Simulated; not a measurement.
# LaGePt (I4_1md): a series of runs

The runs below take LaGePt through relaxation of cell and atoms, with r2SCAN.

Program: an electronic-structure code. These are calculated values, not measurements. Logs are shortened: lines on timing, memory, paths and dates and some standing lists are left out, and cuts for length are marked.

### 1 Starting point

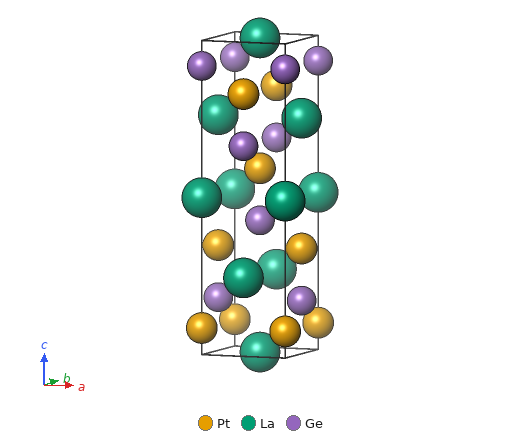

The structure, seen slightly off an axis (platinum amber, lanthanum teal, germanium purple).

The cell is a database's computed one.

### 2 Relaxation of cell and atoms, r2SCAN

The input, input.yaml:

```yaml
crystal:
  lattice:
    - [-2.13972037, 2.13972037, 7.54132906]
    - [2.13972037, -2.13972037, 7.54132906]
    - [2.13972037, 2.13972037, -7.54132906]
  atoms:
    - { symbol: Pt, position: [0.08497258, 0.08497258, 0.0] }
    - { symbol: Pt, position: [0.83497258, 0.33497258, 0.5] }
    - { symbol: La, position: [0.49988497, 0.49988497, 0.0] }
    - { symbol: La, position: [0.24988497, 0.74988497, 0.5] }
    - { symbol: Ge, position: [0.91914145, 0.91914145, 0.0] }
    - { symbol: Ge, position: [0.66914145, 0.16914145, 0.5] }
hamiltonian:
  xc: r2scan
  pseudopotentials: { kind: paw }
kpoints:
  mp_grid: { grid: [9, 9, 9] }
scf:
  occupations: { method: fermi_dirac, width: 0.05 }
output:
  forces: true
  stress: true
  eigenvalues: true
relax:
  f_tol: 0.01
  max_steps: 40
  cell: { stress_tol: 0.05 }
```

Potentials or basis: built-in PAW.

Run with:

```console
$ dft run input.yaml --threads 2 --pin off --max-ram 5632MiB --backend cpu --events-out ev --progress --plain --runs-dir out
```

Log:

```text
Warning: RAYON_NUM_THREADS=2 ignored (pool sized by the plan → 2); use --threads N
basis.fft_grid_basis auto: the FFT boxes are laid along the combinations [[1, 0, 1], [0, 1, 1], [0, 0, 1]] of the cell's own vectors, 4.279, 4.279 and 8.126 Å long. The dense box has 32×32×60 points. Along the cell's own vectors, as sized, it would have 60×60×60, 3.52 times as many. Of the 8 symmetry operations that the crystal satisfies within crystal.symmetry.tolerance (time reversal apart; of a slab, those that keep its plane) the dense box along the cell's own vectors carries 8, and the one as laid loses 6 of those. basis.fft_grid_basis: typed keeps the cell's own vectors: state it where this run's energies or levels are differenced outside the engine with another run's, or held beside a run that keeps those vectors.
Engine: dft, aarch64-unknown-linux-gnu
Pseudopotentials: kind: paw
Pseudopotential: Pt, paw, valence charge 18, recommended cutoff 500 eV (meta_gga), Pt.paw
Pseudopotential: La, paw, valence charge 11, recommended cutoff 500 eV (meta_gga), La.paw
Pseudopotential: Ge, paw, valence charge 14, recommended cutoff 500 eV (meta_gga), Ge.paw
Functional definition: r2SCAN
  parameter k0 = 0.174
  parameter k1 = 0.065
  parameter a1 = 4.9479
  exchange = r2scan_x(k0 = k0, k1 = k1, a1 = a1)
  correlation = r2scan_c
Crystal: 6 atoms, lattice volume = 138.109 Å³
Basis set: ecut = 500 eV, 3515 PW (Γ), FFT grids on a1+a3, a2+a3, a3, exchange–correlation on 128×128×240 points (64 copies of the dense FFT grid, shifted against one another)
Bands: 52, of which v1, the nominal top of the filled ones, is band 43 counted from 1 (42 counted from 0)
Symmetry: 8 space group operations
Space group: I41md (ITA 109), of the structure as read, at distance tolerance 5.2e-5 Å
k-points: 75 of 729 (time reversal used)
Non-local potential: Pt, projectors of the file, l = 0: 3, l = 1: 2, l = 2: 2, l = 3: 1
Non-local potential: La, projectors of the file, l = 0: 3, l = 1: 2, l = 2: 2, l = 3: 3
Non-local potential: Ge, projectors of the file, l = 0: 2, l = 1: 2, l = 2: 3, l = 3: 1
PAW form: soft (Blöchl's): semilocal exchange-correlation on the pseudo side does not see the compensation charge
PAW frozen core: Pt, regenerated for the run's functional (the file was generated under x = pbe(κ = 0.804, μ = 0.2195149727645171), c = pbe(β = 0.06672455060314922))
PAW frozen core: La, regenerated for the run's functional (the file was generated under x = pbe(κ = 0.804, μ = 0.2195149727645171), c = pbe(β = 0.06672455060314922))
PAW frozen core: Ge, regenerated for the run's functional (the file was generated under x = pbe(κ = 0.804, μ = 0.2195149727645171), c = pbe(β = 0.06672455060314922))
PAW one-centre angular grid: Pt, 590 points (default); XC on 160 Gauss nodes
PAW one-centre angular grid: La, 974 points (default); XC on 160 Gauss nodes
PAW one-centre angular grid: Ge, 590 points (default); XC on 160 Gauss nodes
Initial density: superposition of atomic densities (neutral atoms: chi_scale 0, normalization atom), corrected by the library's trained network
Initial wavefunctions: pseudopotential atomic-orbital guess
Functional: x = r2scan, c = r2scan; τ floored in thin density (d = 2e-4 eV/Å³)
SCF iter   1: F=—  HF=-46215.992410 eV  |F-HF|=—  |Δ(HF+E_count)|=         —  Δρ=1.53e-2  dr2=6.93e-1  dr2_τ=7.65e-2  ethr=1.77e-3  ⟨swp⟩=6.4  Hψ=13823  notcnv=0  defer=43
preconditioner: auto → Kerker (q_TF=auto, 2.521 Å⁻¹)  [metal: Δε(μ)=0.003 eV  Ē_g=14.849 eV  σ=0.050 eV  W_gap=0.02  n_scr=34 (ndim 8)  ℏωp=25.7 eV  f_vac=0.000  D(μ)=4.34/eV (n_scr^D=32)]
SCF iter   2: F=—  HF=-46215.998865 eV  |F-HF|=—  |Δ(HF+E_count)|=   6.46e-3  Δρ=5.60e-3  dr2=1.10e-1  dr2_τ=1.53e-2  ethr=8.06e-4  ⟨swp⟩=4.4  Hψ=6815  notcnv=0  defer=89
SCF iter   3: F=—  HF=-46215.988100 eV  |F-HF|=—  |Δ(HF+E_count)|=   1.08e-2  Δρ=2.78e-3  dr2=2.52e-2  dr2_τ=3.71e-4  ethr=1.28e-4  ⟨swp⟩=4.4  Hψ=6211  notcnv=0  defer=90
SCF iter   4: F=—  HF=-46215.984218 eV  |F-HF|=—  |Δ(HF+E_count)|=   3.88e-3  Δρ=6.90e-4  dr2=1.39e-3  dr2_τ=5.07e-5  ethr=2.93e-5  ⟨swp⟩=3.5  Hψ=7079  notcnv=0  defer=90
SCF iter   5: F=—  HF=-46215.984195 eV  |F-HF|=—  |Δ(HF+E_count)|=   2.29e-5  Δρ=3.43e-4  dr2=2.06e-4  dr2_τ=6.47e-6  ethr=1.61e-6  ⟨swp⟩=2.7  Hψ=7461  notcnv=0  defer=81
SCF iter   6: F=—  HF=-46215.984140 eV  |F-HF|=—  |Δ(HF+E_count)|=   5.47e-5  Δρ=1.35e-4  dr2=4.07e-5  dr2_τ=7.36e-7  ethr=2.40e-7  ⟨swp⟩=2.0  Hψ=6459  notcnv=0  defer=81
SCF iter   7: F=—  HF=-46215.984134 eV  |F-HF|=—  |Δ(HF+E_count)|=   5.73e-6  Δρ=4.59e-5  dr2=5.06e-6  dr2_τ=2.18e-7  ethr=4.73e-8  ⟨swp⟩=2.2  Hψ=6930  notcnv=0  defer=81
SCF iter   8: F=—  HF=-46215.984135 eV  |F-HF|=—  |Δ(HF+E_count)|=   7.32e-7  Δρ=1.68e-5  dr2=4.82e-7  dr2_τ=7.20e-8  ethr=5.89e-9  ⟨swp⟩=2.2  Hψ=6560  notcnv=0  defer=81
SCF iter   9: F=-46215.984135 eV  HF=-46215.984135 eV  |F-HF|=7.93e-9  |Δ(HF+E_count)|=   1.94e-8  Δρ=3.66e-6  dr2=3.30e-8  dr2_τ=1.40e-9  ethr=1.16e-10  ⟨swp⟩=12.8  Hψ=19424  notcnv=0
SCF 1 converged in 9 iterations: F = -46215.984135 eV  dr2 = 3.30e-8
relax step   1: F+E_penalty+E_count = -46215.98413515 eV  Δ(F+E_penalty+E_count) = +0.000e0 eV  max|allowed force component| = 1.423e-2 eV/Å  Δτ_max = 0.0000 Å  P = +0.181 GPa  Ω = 138.109 Å³  (9 SCF iters, dr2 threshold 1.00e-7 eV, accepted)
Crystal: 6 atoms, lattice volume = 138.697 Å³
[... 34 lines left out ...]
Initial wavefunctions: pseudopotential atomic-orbital guess (no wavefunctions were taken with the density)
iter 1 solved again at ethr=3.29e-7 eV; its pass at ethr=3.10e-3 eV (dr2=2.83e-4 eV) is discarded
SCF iter   1: F=—  HF=-46215.985315 eV  |F-HF|=—  |Δ(HF+E_count)|=         —  Δρ=6.91e-5  dr2=1.37e-7  dr2_τ=1.70e-7  ethr=3.29e-7  ⟨swp⟩=3.1  Hψ=24855  notcnv=0
eigensolver tolerance schedule: the retry pair's looser diagonalisation over-reported the residual by 2061.27 of it (diagonalisation noise at 0.28 of the residual, at the tolerance the schedule requests for it); recorded, not acted on — ethr = c·dr2/N_el stays at c = 1.0e-1
preconditioner: auto → Kerker (q_TF=auto, 2.520 Å⁻¹)  [metal: Δε(μ)=0.007 eV  Ē_g=14.375 eV  σ=0.050 eV  W_gap=0.04  n_scr=34 (ndim 8)  ℏωp=25.6 eV  f_vac=0.000  D(μ)=4.60/eV (n_scr^D=32)]
SCF iter   2: F=—  HF=-46215.985372 eV  |F-HF|=—  |Δ(HF+E_count)|=   5.75e-5  Δρ=3.50e-5  dr2=3.68e-8  dr2_τ=4.96e-7  ethr=1.59e-10  ⟨swp⟩=2.9  Hψ=7923  notcnv=0
SCF iter   3: F=—  HF=-46215.985389 eV  |F-HF|=—  |Δ(HF+E_count)|=   1.65e-5  Δρ=4.22e-6  dr2=1.86e-9  dr2_τ=6.92e-9  ethr=4.27e-11  ⟨swp⟩=2.0  Hψ=6597  notcnv=0
SCF iter   4: F=—  HF=-46215.985389 eV  |F-HF|=—  |Δ(HF+E_count)|=   2.31e-7  Δρ=5.19e-7  dr2=2.87e-10  dr2_τ=2.68e-11  ethr=2.16e-12  ⟨swp⟩=2.9  Hψ=7271  notcnv=0
SCF iter   5: F=-46215.985389 eV  HF=-46215.985389 eV  |F-HF|=7.28e-12  |Δ(HF+E_count)|=  5.75e-10  Δρ=1.47e-7  dr2=4.91e-11  dr2_τ=3.88e-12  ethr=1.00e-12  ⟨swp⟩=8.2  Hψ=18735  notcnv=0
SCF 5 converged in 5 iterations: F = -46215.985389 eV  dr2 = 4.91e-11
relax step   5: F+E_penalty+E_count = -46215.98538914 eV  Δ(F+E_penalty+E_count) = -1.071e-4 eV  max|allowed force component| = 4.110e-3 eV/Å  Δτ_max = 0.0000 Å  P = +0.007 GPa  Ω = 138.433 Å³  stress off target by 1.54e-2 GPa  SCF on the basis re-selected at this cell (its energy is not comparable with the rows above)  (5 SCF iters)
basis re-selected at this cell: Δ(F+E_penalty+E_count) = -1.071e-4 eV, ΔP = +0.000 GPa vs the last step (what re-selecting the basis moved, of the pressure what is left beyond the Pulay correction that the steps carried, after the strain that the cell walked since its last selection, with what the two solves' SCF thresholds leave and, on support functions, any second-order correction that the steps lacked; it is no measure of the basis error at this ecutwfc). This SCF's stress stands 1.54e-2 GPa from its target on what of the cell is left free (relax.cell.stress_tol is 5.00e-2 GPa) and its largest allowed force component is 4.11e-3 eV/Å (relax.f_tol is 1.00e-2 eV/Å): within both
SCF converged after 5 iterations
Free energy (F): -46215.985389 eV
Harris-Foulkes:  -46215.985389 eV  (|F-HF|=7.28e-12)
Internal energy: -46215.949723 eV  (E = F + TS)
E sigma→0 (E₀):  -46215.967556 eV
Entropy (-TS):   -0.035666 eV (-5.944 meV/atom)
Fermi energy:    13.815562 eV
--- Per-component energies (eV) ---
  E_band       = -826.165931
  E_kinetic    = 1885.416220
  E_local      = -10190.288534  (includes V_loc(G=0)·N_el)
  E_nonlocal   = 1430.777176
  E_hartree    = 4246.740326
  E_xc         = -906.166196
  E_vxc        = -1137.717500  (∫ρ·V_xc dr)
  E_paw        = -33904.901633  (= ΣΔE_a)
  E_vpaw       = -1376.161867  (= ΣTr[D̂ρ^β])
  E_aug_tail   = 0.000339  (compensation charges beyond the density's cutoff)
  E_vtau       = 68.327283  (kinetic-family band-sum trace: ∫τ·v_τ [+ j·A + Jᵃ·Aᵃ] dr)
  E_ewald      = -8775.029926
  E_core_change = -2.497496  (= ΣΔE_core)
  E_smearing   = -0.035666  (= −TS)
  E_closure    = 0.000000  (closes the sum)
  Σ components = -46215.985389   (vs F -46215.985389, Δ=0.00e0)
--- Forces (eV/Å), atoms counted from 1 ---
  atom   1  Pt     0.00000000     0.00000000     0.00410846
  atom   2  Pt     0.00000000     0.00000000     0.00410846
  atom   3  La    -0.00000000     0.00000000    -0.00026481
  atom   4  La    -0.00000000     0.00000000    -0.00026481
  atom   5  Ge    -0.00000000     0.00000000    -0.00384976
  atom   6  Ge     0.00000000    -0.00000000    -0.00384976
  max |Σ_I F_I| component: 1.22e-5 eV/Å
--- Stress (GPa, compression-positive) ---
        0.002126       0.000000       0.000000
        0.000000       0.002126      -0.000000
        0.000000       0.000000       0.015365
  P = ⅓ Tr σ = 0.0065 GPa (0.065 kbar)
--- Band table (eV; the first three rows and the last of 75) ---
  k-point 0: bands = ["-86.6617", "-86.6616", "-40.3440", "-40.3423", "-40.3390", "-40.3390", "-40.1905", "-40.1905", "-19.9851", "-19.9571", "-10.7835", "-10.7810", "-10.7712", "-10.7705", "-10.7702", "-10.7679", "-10.7679", "-10.7643", "-10.7643", "-10.7619", "-3.5765", "-3.2020", "-3.2020", "-3.1648", "-3.1559", "-3.1559", "3.3862", "4.8861", "8.3729", "8.7682", "9.4057", "9.4057", "9.8721", "10.0316", "10.3097", "10.3097", "10.3430", "10.5329", "10.8642", "13.4036", "13.4036", "14.1997", "14.1997", "14.2195", "14.3597", "14.7836", "16.0737", "16.0737", "16.0948", "16.1998", "16.2139", "16.3215"]
  k-point 1: bands = ["-86.6617", "-86.6616", "-40.3439", "-40.3423", "-40.3391", "-40.3391", "-40.1905", "-40.1905", "-19.9804", "-19.9547", "-10.7829", "-10.7805", "-10.7717", "-10.7708", "-10.7701", "-10.7684", "-10.7676", "-10.7650", "-10.7650", "-10.7617", "-3.5474", "-3.2491", "-3.2315", "-3.2061", "-3.1879", "-3.1539", "3.6099", "4.8983", "8.4914", "8.8522", "9.2561", "9.4849", "9.9197", "9.9670", "10.2013", "10.3482", "10.4994", "10.5777", "10.8415", "12.7834", "13.1582", "13.7037", "13.8307", "14.3499", "15.0853", "15.1261", "15.9036", "16.0163", "16.1341", "16.1644", "16.2388", "16.3157"]
  k-point 2: bands = ["-86.6617", "-86.6616", "-40.3437", "-40.3424", "-40.3395", "-40.3395", "-40.1908", "-40.1908", "-19.9687", "-19.9490", "-10.7811", "-10.7791", "-10.7722", "-10.7714", "-10.7696", "-10.7696", "-10.7676", "-10.7666", "-10.7666", "-10.7619", "-3.4783", "-3.3484", "-3.2994", "-3.2911", "-3.2585", "-3.1586", "4.0899", "4.9215", "8.5665", "9.0760", "9.0930", "9.8018", "9.8679", "9.8693", "10.3322", "10.3935", "10.5052", "10.5806", "11.0555", "12.1863", "12.3223", "13.0104", "13.7608", "14.2044", "15.1478", "15.5666", "15.8673", "15.9182", "16.0101", "16.1594", "16.2611", "16.3179"]
  k-point 74: bands = ["-86.6617", "-86.6616", "-40.3431", "-40.3431", "-40.3391", "-40.3390", "-40.1906", "-40.1904", "-19.9696", "-19.9691", "-10.7826", "-10.7825", "-10.7711", "-10.7711", "-10.7679", "-10.7675", "-10.7656", "-10.7653", "-10.7651", "-10.7646", "-3.3890", "-3.3747", "-3.2457", "-3.2116", "-3.1739", "-3.1390", "4.1190", "4.1509", "8.5314", "8.7064", "9.2491", "9.3237", "10.0092", "10.0874", "10.3578", "10.4418", "10.4787", "10.5357", "11.9844", "12.0312", "13.0589", "13.2875", "14.0465", "14.2724", "14.8205", "15.0394", "16.0534", "16.0588", "16.2010", "16.2114", "16.2352", "16.2423"]
--- Relaxed structure (4 steps of the walk, 4 accepted, 1 SCFs on fresh bases) ---
  F+E_penalty+E_count = -46215.98538914 eV   max|allowed force component| = 4.110e-3 eV/Å   (the final SCF, on the basis selected at the relaxed cell)
  cell:  # Å, volume = 138.4328 Å³
    - [-2.1466346296015866, 2.1466346296015866, 7.510392090824786]
    - [2.1466346296015866, -2.1466346296015866, 7.510392090824786]
    - [2.1466346296015866, 2.1466346296015866, -7.510392090824786]
  atoms:
    - { symbol: Pt, position: [0.08546829749721825, 0.08546829749721825, -6.331092625778729e-34] }
    - { symbol: Pt, position: [0.8354682974972183, 0.3354682974972183, 0.5] }
    - { symbol: La, position: [0.4994721909450829, 0.4994721909450829, 3.237026126192092e-34] }
    - { symbol: La, position: [0.24947219094508297, 0.749472190945083, 0.5] }
    - { symbol: Ge, position: [0.9190585115576988, 0.9190585115576988, 1.2283237663377838e-33] }
    - { symbol: Ge, position: [0.6690585115576988, 0.16905851155769885, 0.5] }
```

Run time: 5.8 min. Hardware: 2 threads of Arm Neoverse V1, shared host; peak memory 1 GiB.

What came out:

| Property | Result |
| --- | --- |
| Free energy | -46215.9854 eV |
| Relaxed volume | 23.07 Å³/atom |
| Relaxed cell | a = 8.101 Å, b = 8.101 Å, c = 8.101 Å, α = 149.27°, β = 149.27°, γ = 44.02° |
| Space group after relaxing (to 0.05 Å) | I4_1md (No. 109) |
| Energy gained by relaxing | 0.2 meV/atom |
| Ionic steps | 5 |
| Pressure after relaxing | 0.0 GPa |
| Largest force after relaxing | 0.004 eV/Å |
| Band gap on the k mesh | none (metal or under the smearing width) |

Forces on the atoms (eV/Å):
```
Pt   0.000  0.000  0.004
Pt   0.000  0.000  0.004
La   0.000  0.000  0.000
La   0.000  0.000  0.000
Ge   0.000  0.000 -0.004
Ge   0.000  0.000 -0.004
```

The path:
```tsv
step	energy change (eV)	largest force (eV/Å)	volume (Å³)
1	0.0000	0.0142	138.11
2	-0.0007	0.0217	138.70
3	-0.0011	0.0120	138.48
4	-0.0011	0.0041	138.43
5	-0.0013	0.0041	138.43
```

Final structure:
```
Pt La Ge
1.0
    -2.14663    2.14663    7.51039
     2.14663   -2.14663    7.51039
     2.14663    2.14663   -7.51039
Pt La Ge
2 2 2
Direct
  0.08547 0.08547 0.00000
  0.83547 0.33547 0.50000
  0.49947 0.49947 0.00000
  0.24947 0.74947 0.50000
  0.91906 0.91906 0.00000
  0.66906 0.16906 0.50000
```

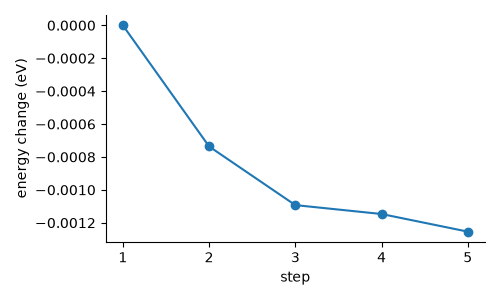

Energy along the run.

Caveat: the magnetic or orbital state may not be the lowest; the plane-wave basis is chosen anew once the cell has moved, so the energies of steps on either side of that aren't comparable; the PAW data sets come from PBE, with cores solved anew for the run's functional, which leaves a small shift of forces and pressure. Spin-orbit coupling is left out, which matters for the levels of La, Pt.

### 3 Relaxation of cell and atoms, r2SCAN, target pressure 2 GPa, at which the enthalpy is minimised

Edit input.yaml of step 2 so:

```diff
@@ -26,2 +26,2 @@
   max_steps: 40
-  cell: { stress_tol: 0.05 }
+  cell: { stress_tol: 0.05, p_target: 2.0 }
```

Potentials or basis: built-in PAW.

Run with:

```console
$ dft run input.yaml --threads 2 --pin off --max-ram 5632MiB --backend cpu --events-out ev --progress --plain --runs-dir out
```

Wall time 6.1 min (2 threads of Arm Neoverse V1, shared host); peak memory 1 GiB.

Results (log left out):

```
Free energy                                            : -46215.9701 eV
Relaxed volume                                         : 22.66 Å³/atom
Relaxed cell                                           : a = 8.075 Å, b = 8.075 Å, c = 8.075 Å, α = 149.41°, β = 149.41°, γ = 43.81°
Space group after relaxing (to 0.05 Å)                 : I4_1md (No. 109)
Energy change on relaxing (the enthalpy is what falls) : +2.3 meV/atom
Ionic steps                                            : 5
Pressure after relaxing                                : 2.0 GPa
Largest force after relaxing                           : 0.008 eV/Å
Band gap on the k mesh                                 : none (metal or under the smearing width)
```

Forces in eV/Å, atoms in the order of the input:
```
Pt   0.000  0.000  0.008
Pt   0.000  0.000  0.008
La   0.000  0.000 -0.005
La   0.000  0.000 -0.005
Ge   0.000  0.000 -0.003
Ge   0.000  0.000 -0.003
```

Step by step:
| step | energy change (eV) | largest force (eV/Å) | volume (Å³) |
| --- | --- | --- | --- |
| 1 | 0.0000 | 0.0142 | 138.11 |
| 2 | 0.0489 | 0.0064 | 133.95 |
| 3 | 0.0130 | 0.0092 | 136.00 |
| 4 | 0.0134 | 0.0076 | 135.96 |
| 5 | 0.0140 | 0.0076 | 135.96 |

Final structure:
```
Pt La Ge
1.0
    -2.13006    2.13006    7.49171
     2.13006   -2.13006    7.49171
     2.13006    2.13006   -7.49171
Pt La Ge
2 2 2
Direct
  0.08511 0.08511 0.00000
  0.83511 0.33511 0.50000
  0.49978 0.49978 0.00000
  0.24978 0.74978 0.50000
  0.91911 0.91911 0.00000
  0.66911 0.16911 0.50000
```

Levels at points of the mesh, in eV from the Fermi level:
```tsv
k point	band 40	band 41	band 42	band 43	band 44	band 45	band 46	band 47
(0.00, 0.00, 0.00)	-0.40	-0.40	0.36	0.41	0.41	0.54	0.97	2.33
```

Caveat: the magnetic or orbital state may not be the lowest; the plane-wave basis is chosen anew once the cell has moved, so the energies of steps on either side of that aren't comparable; the PAW data sets come from PBE, with cores solved anew for the run's functional, which leaves a small shift of forces and pressure. Spin-orbit coupling is left out, which matters for the levels of La, Pt.
